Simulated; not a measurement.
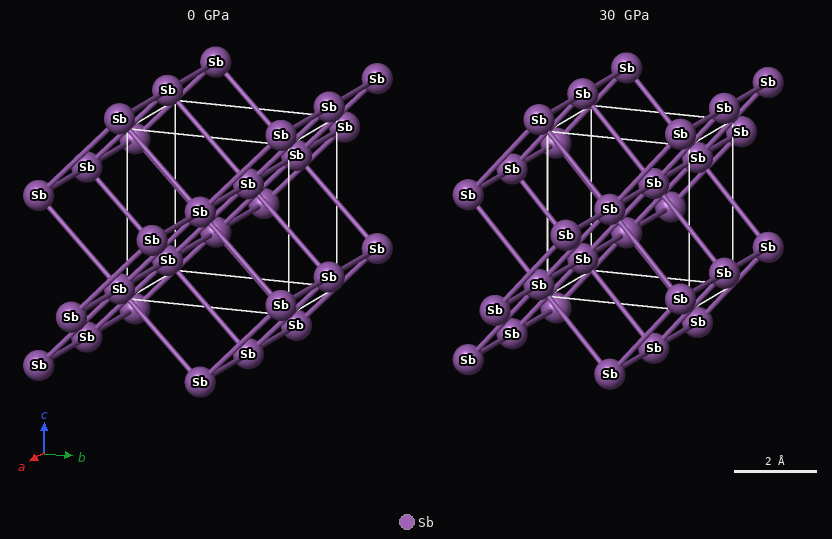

A crystal of Sb (set up in P2_1/m), relaxed (cell and atoms) at several target pressures. The picture shows the first and the last member. Style: ball-and-stick. Shown: the cell of the calculation, repeated 2 × 1 × 1 with one cell outlined, slightly off an axis.

Computed with an electronic-structure code: LDA, built-in PAW. Set-up: plane-wave cutoff 420 eV; k-point mesh 9 × 6 × 6; occupations fermi-dirac; smearing width 0.05 eV; no spin polarisation; cell and atoms relaxed; force threshold 0.01 eV/Å.

```json
{"pressure (GPa)": "0", "volume (Å³/atom)": "28.055", "a (Å)": "3.053", "b (Å)": "4.283", "c (Å)": "4.291"}
{"pressure (GPa)": "2", "volume (Å³/atom)": "27.254", "a (Å)": "3.019", "b (Å)": "4.244", "c (Å)": "4.254"}
{"pressure (GPa)": "5", "volume (Å³/atom)": "26.280", "a (Å)": "2.978", "b (Å)": "4.161", "c (Å)": "4.241"}
{"pressure (GPa)": "10", "volume (Å³/atom)": "24.984", "a (Å)": "2.925", "b (Å)": "4.072", "c (Å)": "4.195"}
{"pressure (GPa)": "20", "volume (Å³/atom)": "?", "a (Å)": "?", "b (Å)": "?", "c (Å)": "?"}
{"pressure (GPa)": "30", "volume (Å³/atom)": "21.733", "a (Å)": "2.782", "b (Å)": "3.753", "c (Å)": "4.162"}
```

**Estimate the missing row from the others, and compare with the calculation.**

Murnaghan's form V = V₀(1 + B′P/B₀)^(−1/B′), with V₀ = 28.055 Å³ from the row at zero pressure, fits the other rows with B₀ = 67.1 GPa and B′ = 4.05 (largest miss 0.023 Å³). At 20 GPa it gives 28.055 × (1 + 4.05 × 20/67.1)^(−1/4.05) = 23.073 Å³ per atom. The calculation gives 23.087 Å³/atom (a = 2.848 Å, b = 3.910 Å, c = 4.146 Å). The estimate is 0.014 Å³/atom too low. From the first member to the last: Sb–Sb 3.053 → 2.782 Å, Sb–Sb 3.031 → 2.802 Å.

The whole series:

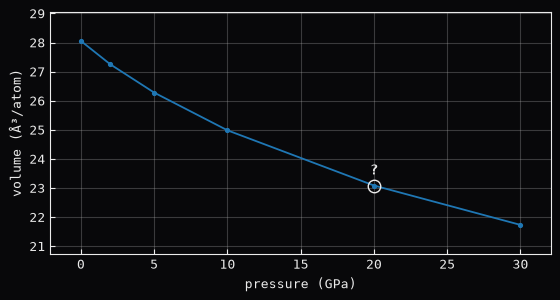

Whether another phase lies lower wasn't checked.

Cost: 6 timed runs behind this (LDA cell relaxation; inputs of 2 atoms) took 21 to 42 s of wall time each (median 29 s), on 2 threads of Arm Neoverse V2. Launch command: `dft run input.yaml --threads 2 --pin off --max-ram 5632MiB --backend cpu --events-out ev --progress --plain --runs-dir out`. The hosts were shared with other jobs. The program was a development build.
